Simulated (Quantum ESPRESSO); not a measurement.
Run report: HfTe$_{2}$, relaxation of cell and atoms (part 3 of 3)

Continued. System: HfTe$_{2}$ (P-3m1, 3 atoms in the cell). Method: Kohn-Sham DFT of a periodic cell, LDA, PseudoDojo 0.4.1 SR LDA standard, no spin polarisation (Quantum ESPRESSO 7.5); cutoff 1088.45 eV, 8×8×4 k-mesh, fermi-dirac of 0.05 eV. The structure derives from a Materials Project entry.

Geometry of the input (Å; fractional positions):
```
3.9924  0.0000  0.0000
-1.9962  3.4575  0.0000
0.0000  0.0000  7.0324
Hf 0.0000  0.0000  0.0000
Te 0.6667  0.3333  0.7527
Te 0.3333  0.6667  0.2473
```

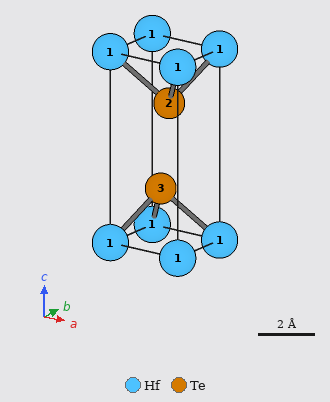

**Figure 1.** The input geometry (ball-and-stick view of the cell of the calculation, seen slightly off an axis; atoms are numbered from 1 in the order of the input).

**Output, continued**
```
   -51.3320 -25.2155 -25.2145 -25.2092 -25.2062 -25.1920 -25.1909 -25.1889
   -25.1884 -25.1877 -25.1865 -19.9963 -19.9547 -19.9531  -0.8148   0.4213
     6.3652   7.8918   8.4739   9.2493  10.3578  10.4311  11.6095  13.1826
    13.3488  15.7115  15.7630  16.9171  17.6042  18.7446  19.6418

          k = 0.0000 0.3000 0.1544 (  6737 PWs)   bands (ev):

   -51.3320 -25.2143 -25.2109 -25.2104 -25.2098 -25.1919 -25.1907 -25.1897
   -25.1881 -25.1878 -25.1862 -19.9963 -19.9547 -19.9530  -0.6979   0.2457
     6.5180   7.8811   8.3568   9.0973  10.6221  10.6628  11.5127  13.5190
    14.0085  15.0106  15.0518  15.8024  16.7284  19.3264  20.5678

          k = 0.0000 0.3000-0.3088 (  6728 PWs)   bands (ev):

   -51.3320 -25.2137 -25.2132 -25.2116 -25.2068 -25.1920 -25.1907 -25.1898
   -25.1880 -25.1875 -25.1863 -19.9963 -19.9548 -19.9530  -0.3308  -0.2156
     7.1276   7.4920   8.8386   9.1677   9.6656  10.4648  11.6909  13.5689
    13.8885  14.8838  15.2197  16.3092  17.0440  19.1327  19.9407

          k = 0.0000 0.4500 0.0000 (  6760 PWs)   bands (ev):

   -51.3311 -25.2161 -25.2155 -25.2101 -25.2044 -25.1928 -25.1908 -25.1882
   -25.1864 -25.1857 -25.1846 -20.0344 -19.9611 -19.9428  -0.1568   0.4862
     6.4338   7.3391   7.9002   9.1950   9.2834   9.9655  11.3479  13.7204
    13.8761  15.1158  16.2484  16.7417  17.3559  18.1241  18.9906

          k = 0.0000 0.4500 0.1544 (  6736 PWs)   bands (ev):

   -51.3311 -25.2148 -25.2126 -25.2115 -25.2073 -25.1924 -25.1912 -25.1883
   -25.1861 -25.1859 -25.1845 -20.0344 -19.9611 -19.9429  -0.1809   0.5450
     6.1345   6.9228   8.3429   8.9412  10.2396  10.3837  11.1211  13.7652
    14.0710  14.8134  15.4732  15.8362  15.9908  19.0948  19.9188

          k = 0.0000 0.4500-0.3088 (  6724 PWs)   bands (ev):

   -51.3311 -25.2171 -25.2117 -25.2095 -25.2081 -25.1923 -25.1914 -25.1880
   -25.1859 -25.1857 -25.1848 -20.0344 -19.9611 -19.9429  -0.0308   0.3548
     6.2757   6.7961   8.6746   8.8846   9.8134  10.4888  11.1936  13.8606
    13.8859  15.1520  15.4224  15.6823  16.0321  18.0268  20.8339

          k =-0.0000-0.6000-0.0000 (  6740 PWs)   bands (ev):

   -51.3307 -25.2159 -25.2159 -25.2109 -25.2038 -25.1931 -25.1908 -25.1878
   -25.1855 -25.1848 -25.1838 -20.0500 -19.9645 -19.9379   0.3142   0.3767
     5.8218   7.6342   8.3231   8.4337   9.1284   9.8672  11.2401  13.9624
    14.0837  14.6630  16.2294  16.4527  17.6991  18.3448  18.4174

          k =-0.0000-0.6000 0.1544 (  6744 PWs)   bands (ev):

   -51.3307 -25.2176 -25.2141 -25.2094 -25.2056 -25.1929 -25.1912 -25.1875
   -25.1854 -25.1847 -25.1840 -20.0500 -19.9645 -19.9380   0.1599   0.5626
     5.7831   6.9806   8.3832   8.8978   9.3790  10.2371  11.2020  13.9612
    14.0807  14.5715  15.7070  16.0487  16.8522  18.3014  19.2229

          k =-0.0000-0.6000-0.3088 (  6748 PWs)   bands (ev):

   -51.3307 -25.2189 -25.2099 -25.2097 -25.2084 -25.1924 -25.1918 -25.1873
   -25.1852 -25.1844 -25.1843 -20.0500 -19.9644 -19.9380   0.0916   0.6638
     5.7250   6.6724   8.4065   8.7516  10.2676  10.5416  10.9130  13.9584
    14.1025  14.9586  15.1741  15.3094  16.3105  17.4936  20.3667

          k = 0.1299 0.2250 0.0000 (  6747 PWs)   bands (ev):

   -51.3323 -25.2155 -25.2136 -25.2085 -25.2076 -25.1915 -25.1906 -25.1899
   -25.1892 -25.1874 -25.1874 -19.9830 -19.9593 -19.9516  -0.9733   0.3950
     6.1595   8.2469   8.9534   9.1719  10.0315  10.9220  11.9766  13.0679
    13.2908  14.8632  15.8547  17.7559  18.0927  18.7742  18.8388

          k = 0.1299 0.2250 0.1544 (  6742 PWs)   bands (ev):

   -51.3323 -25.2153 -25.2128 -25.2103 -25.2068 -25.1913 -25.1910 -25.1899
   -25.1891 -25.1880 -25.1868 -19.9830 -19.9594 -19.9516  -0.8158   0.1373
     6.5797   8.2394   8.6971   9.3082  10.0375  10.4113  12.2512  12.8539
    13.7181  14.9076  15.4322  17.2693  17.9884  18.6475  19.0319

          k = 0.1299 0.2250-0.3088 (  6734 PWs)   bands (ev):

   -51.3323 -25.2144 -25.2130 -25.2110 -25.2068 -25.1912 -25.1911 -25.1901
   -25.1891 -25.1881 -25.1866 -19.9829 -19.9594 -19.9516  -0.4376  -0.3339
     7.3252   7.6680   8.8914   9.5305   9.7219   9.9615  12.4283  12.9079
    14.2614  14.6850  14.7681  17.5841  18.0173  18.6256  18.7331

          k = 0.1299 0.3750 0.0000 (  6750 PWs)   bands (ev):

   -51.3314 -25.2166 -25.2138 -25.2091 -25.2062 -25.1917 -25.1900 -25.1893
   -25.1878 -25.1861 -25.1854 -20.0172 -19.9652 -19.9460  -0.3862   0.4857
     6.9163   7.2936   7.8961   8.9263   9.3059  10.0120  12.0796  13.3255
    13.9019  14.9669  16.1191  16.9611  18.0174  18.2947  19.2166

          k = 0.1299 0.3750 0.1544 (  6740 PWs)   bands (ev):

   -51.3314 -25.2150 -25.2126 -25.2098 -25.2084 -25.1913 -25.1904 -25.1895
   -25.1875 -25.1864 -25.1850 -20.0172 -19.9652 -19.9461  -0.3167   0.4034
     6.6221   7.1922   8.3347   8.8255   9.5845  10.2751  11.8269  13.4817
    14.1637  14.5882  15.4234  16.3926  17.3418  18.6629  20.0912

          k = 0.1299 0.3750-0.3088 (  6728 PWs)   bands (ev):

   -51.3314 -25.2152 -25.2129 -25.2105 -25.2075 -25.1914 -25.1903 -25.1892
   -25.1877 -25.1863 -25.1851 -20.0172 -19.9652 -19.9461  -0.0704   0.1076
     6.8226   6.9871   8.8577   8.9352   9.5024   9.6598  12.1126  13.1094
    13.9261  14.8173  15.4423  16.8916  17.2199  18.6759  19.7571

          k = 0.1299 0.5250 0.0000 (  6725 PWs)   bands (ev):

   -51.3307 -25.2159 -25.2145 -25.2105 -25.2054 -25.1922 -25.1899 -25.1881
   -25.1862 -25.1853 -25.1843 -20.0410 -19.9735 -19.9380   0.2024   0.4867
     6.1223   7.5217   8.0718   8.6725   8.8711   9.2738  12.1697  13.7482
    14.0291  14.7800  15.4414  16.8603  17.6228  18.1996  19.6873

          k = 0.1299 0.5250 0.1544 (  6732 PWs)   bands (ev):

   -51.3307 -25.2165 -25.2129 -25.2103 -25.2069 -25.1919 -25.1904 -25.1880
   -25.1858 -25.1854 -25.1843 -20.0410 -19.9735 -19.9381   0.1101   0.6136
     5.9948   6.9565   8.4026   8.6599   9.2804   9.7276  11.8412  13.8320
    14.0335  14.8650  14.9493  16.7956  17.1327  18.1057  19.1881

          k = 0.1299 0.5250-0.3088 (  6736 PWs)   bands (ev):

   -51.3307 -25.2181 -25.2115 -25.2101 -25.2071 -25.1915 -25.1909 -25.1875
   -25.1859 -25.1851 -25.1846 -20.0410 -19.9735 -19.9381   0.1451   0.5754
     6.0448   6.7635   8.4350   8.6160   9.5386   9.8820  11.6743  13.5744
    14.0348  14.8531  15.6887  16.1517  17.0051  17.8581  19.7203

          k = 0.2598 0.4500 0.0000 (  6718 PWs)   bands (ev):

   -51.3307 -25.2160 -25.2124 -25.2096 -25.2081 -25.1902 -25.1898 -25.1882
   -25.1875 -25.1859 -25.1846 -20.0285 -19.9861 -19.9381   0.1453   0.5420
     6.6658   7.3885   7.6241   8.3071   8.7554   9.4812  12.7196  13.6199
    13.9971  14.7190  15.3811  15.9621  18.8142  19.4259  19.5708

          k = 0.2598 0.4500 0.1544 (  6733 PWs)   bands (ev):

   -51.3307 -25.2167 -25.2128 -25.2096 -25.2075 -25.1900 -25.1894 -25.1882
   -25.1878 -25.1858 -25.1847 -20.0285 -19.9861 -19.9381   0.1828   0.5044
     6.5982   7.0004   8.0067   8.5236   8.8175   9.4682  12.5379  13.2108
    14.0208  14.7324  15.7888  16.8201  17.7059  18.7983  19.5561

          k = 0.2598 0.4500-0.3088 (  6734 PWs)   bands (ev):

   -51.3307 -25.2173 -25.2124 -25.2109 -25.2064 -25.1899 -25.1889 -25.1885
   -25.1879 -25.1855 -25.1847 -20.0284 -19.9861 -19.9382   0.2323   0.4548
     6.5246   6.8367   8.2789   8.3987   9.2916   9.3058  12.5388  12.6475
    14.0344  14.9184  16.0835  17.2746  18.0472  18.2237  18.8553

          k = 0.2598 0.6000 0.0000 (  6728 PWs)   bands (ev):

   -51.3304 -25.2135 -25.2131 -25.2108 -25.2089 -25.1902 -25.1884 -25.1877
   -25.1872 -25.1859 -25.1851 -20.0290 -19.9989 -19.9349   0.4737   0.5000
     6.3221   7.3083   7.5462   8.5425   8.6614   9.0872  12.8644  13.7333
    13.9485  14.8476  14.9021  15.5584  18.8394  19.7223  20.0212

          k = 0.2598 0.6000 0.1544 (  6716 PWs)   bands (ev):

   -51.3304 -25.2166 -25.2127 -25.2105 -25.2071 -25.1898 -25.1882 -25.1879
   -25.1867 -25.1859 -25.1854 -20.0290 -19.9989 -19.9349   0.4135   0.5626
     6.3989   7.0917   7.5304   8.5222   8.8806   9.1437  12.6569  13.4581
    13.6526  15.0741  15.5213  16.4625  18.1883  18.6342  19.7509

          k = 0.2598 0.6000-0.3088 (  6720 PWs)   bands (ev):

   -51.3304 -25.2182 -25.2121 -25.2117 -25.2054 -25.1892 -25.1889 -25.1874
   -25.1862 -25.1860 -25.1858 -20.0290 -19.9988 -19.9349   0.3845   0.5941
     6.4765   6.9302   7.6757   8.0755   9.1181   9.4721  12.3495  13.2619
    13.4249  15.4813  16.6578  16.8935  17.5412  18.5969  18.6280

          k = 0.0000 0.1500-0.1544 (  6747 PWs)   bands (ev):

   -51.3329 -25.2156 -25.2129 -25.2102 -25.2061 -25.1920 -25.1914 -25.1904
   -25.1894 -25.1885 -25.1884 -19.9669 -19.9575 -19.9450  -1.1377  -0.0031
     6.3338   8.6400   9.2943  10.0500  10.4274  10.8341  12.1528  12.8694
    13.1927  14.7273  15.8615  17.0127  17.8803  18.7654  19.2710

          k = 0.0000 0.3000-0.1544 (  6737 PWs)   bands (ev):

   -51.3320 -25.2156 -25.2151 -25.2098 -25.2049 -25.1922 -25.1906 -25.1895
   -25.1877 -25.1874 -25.1869 -19.9963 -19.9547 -19.9531  -0.6370   0.1453
     6.8027   7.8895   8.6042   9.3608   9.6698  10.1666  11.7378  13.1168
    13.4029  15.6492  15.9031  17.3044  18.0934  18.7708  18.9761

          k = 0.0000 0.4500-0.1544 (  6736 PWs)   bands (ev):

   -51.3311 -25.2178 -25.2151 -25.2087 -25.2047 -25.1928 -25.1908 -25.1880
   -25.1862 -25.1853 -25.1851 -20.0344 -19.9611 -19.9429   0.0402   0.2504
     6.5521   7.1754   8.4320   8.8049   9.0937  10.1096  11.4020  13.5995
    13.7816  15.6202  15.8537  17.0198  17.1592  17.7524  19.0567

          k =-0.1299 0.3750-0.1544 (  6740 PWs)   bands (ev):

   -51.3314 -25.2165 -25.2146 -25.2088 -25.2061 -25.1918 -25.1898 -25.1890
   -25.1881 -25.1860 -25.1854 -20.0172 -19.9652 -19.9461  -0.2345   0.2842
     6.9698   7.2932   8.2058   8.9668   9.2576   9.6796  12.3324  12.8244
    13.9907  14.9508  16.3107  17.2420  17.7757  18.2863  19.0993

          k =-0.1299 0.5250-0.1544 (  6732 PWs)   bands (ev):

   -51.3307 -25.2176 -25.2142 -25.2087 -25.2062 -25.1921 -25.1901 -25.1877
   -25.1862 -25.1850 -25.1846 -20.0410 -19.9735 -19.9381   0.2855   0.4003
     6.1815   7.1067   8.3395   8.7095   8.9844   9.3924  12.1232  13.4818
    14.0302  14.8759  15.6153  17.1137  17.3314  18.3747  18.5040

     the Fermi energy is    11.2148 ev

!    total energy              =    -531.60454322 Ry
     estimated scf accuracy    <          6.3E-13 Ry
     smearing contrib. (-TS)   =      -0.00059112 Ry
     internal energy E=F+TS    =    -531.60395209 Ry

     The total energy is F=E-TS. E is the sum of the following terms:
     one-electron contribution =    -206.76359114 Ry
     hartree contribution      =     119.71016812 Ry
     xc contribution           =    -125.45162001 Ry
     ewald contribution        =    -319.09890906 Ry

     convergence has been achieved in  11 iterations

     Forces acting on atoms (cartesian axes, Ry/au):

     atom    1 type  1   force =    -0.00000000    0.00000000   -0.00000000
     atom    2 type  2   force =     0.00000000    0.00000000   -0.00000880
     atom    3 type  2   force =    -0.00000000   -0.00000000    0.00000880

     Total force =     0.000012     Total SCF correction =     0.000002
     SCF correction compared to forces is large: reduce conv_thr to get better values

     Computing stress (Cartesian axis) and pressure

          total   stress  (Ry/bohr**3)                   (kbar)     P=       -0.07
  -0.00000045   0.00000000   0.00000000           -0.07        0.00        0.00
   0.00000000  -0.00000045   0.00000000            0.00       -0.07        0.00
  -0.00000000  -0.00000000  -0.00000058           -0.00       -0.00       -0.09

=------------------------------------------------------------------------------=
   JOB DONE.
=------------------------------------------------------------------------------=
```

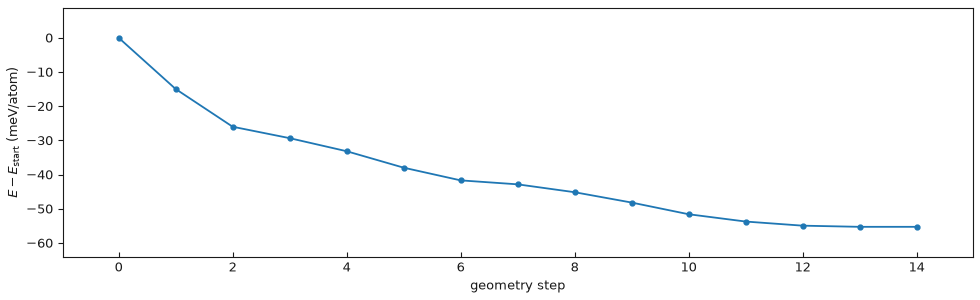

**Figure 2.** Progress of the relaxation, step by step (steps are counted from 0).

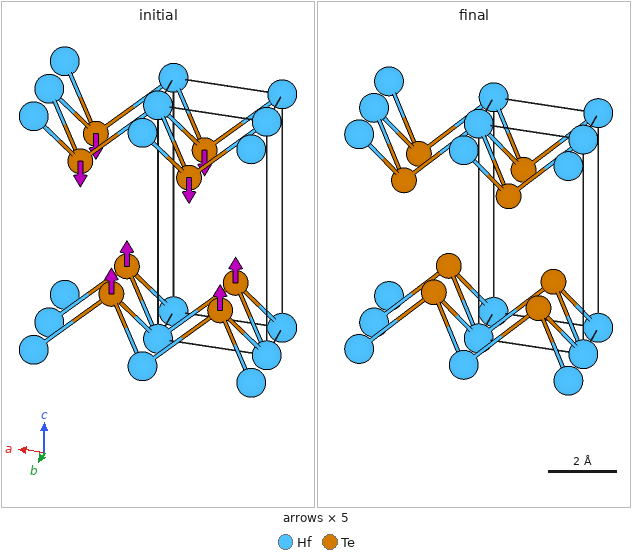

**Figure 3.** Before (left) and after (right) the relaxation, at one scale (ball-and-stick view of the cell of the calculation, repeated 2 × 2 × 1, seen at an oblique angle). The pink arrows give the displacements (without the part carried along by the change of the cell), magnified 5 times. After 14 geometry steps the energy has fallen by 55.3 meV per atom. The largest force component goes from 0.29 to 0.00016 eV/Å. The largest moves relative to the cell, 0.16 Å, are those of Te2 and Te3. Hf stays in place. The volume changes by −14.9 %, with a = b 3.992 → 3.841 Å (−3.8 %), c 7.032 → 6.465 Å (−8.1 %). Among the contacts that change: Hf1–Te2 2.887 → 2.831 Å. Among the angles that change: Te2–Hf1–Te3 92.5° → 94.5°, Te2–Hf1–Te2 87.5° → 85.5°, Hf1–Te3–Hf1 87.5° → 85.5°. The space group stays P-3m1 (No. 164). (Atoms are counted from 1 in the order of the input.)

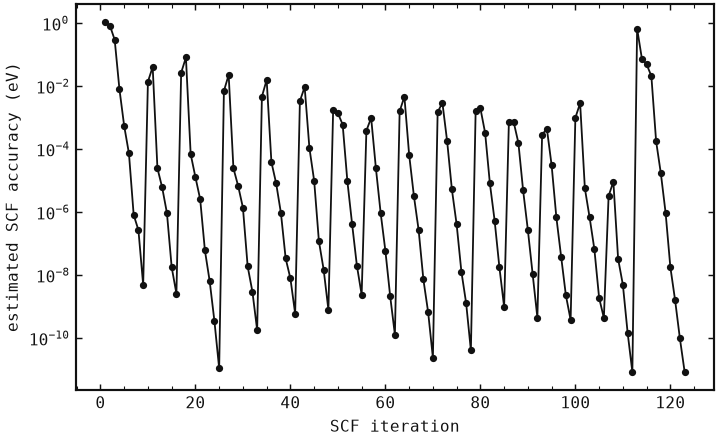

**Figure 4.** Convergence of the self-consistent field: estimated SCF accuracy against the iteration. The field takes 123 iterations in all.

Run time: the LDA cell relaxation behind this (3 atoms in its input) took 34 min of wall time on one thread of Arm Neoverse V1. Command: `OMP_NUM_THREADS=1 pw.x -in pw.in > pw.out`. The host was shared with other jobs, which can slow a run.
